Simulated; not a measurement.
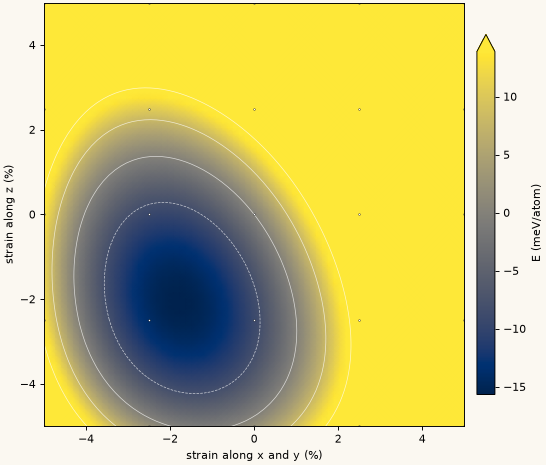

BaO2 (I4/mmm, No. 139; 3 atoms in the cell). The cell is strained homogeneously, by one strain along x and y and another along z, with fractional coordinates fixed (x along [1 0 0], z along [0 0 1] of the conventional cell). The first coordinate is: strain along x and y; the second: strain along z. The scan uses a 5 × 5 grid. All energies are given in meV/atom relative to the unstrained cell. The reference cell is the one listed in the database, not relaxed at this level. The calculation used DFT LDA, scalar-relativistic, plane waves, PAW. Settings: cutoff 420 eV, k-mesh 10×10×10, gaussian smearing 0.05 eV, no spin polarisation.

Drawn: a smooth colour map with a few white contour lines, dots at the grid points, one colour for all values above the top of the scale. Between grid points the surface is interpolated.

### Estimate the clamped-ion elastic constants that this map fixes.

With the cell volume of 49.0 Å³, the curvatures of the interpolated surface at its minimum give C₁₁ + C₂₂ + 2C₁₂ ≈ 470 GPa, C₃₃ ≈ 310 GPa and C₁₃ + C₂₃ ≈ 72 GPa (clamped ions, Cartesian axes of the cell). A stretch of 1 % along z with free sides (kept equal in x and y) would change the in-plane lengths by about −0.15 %.
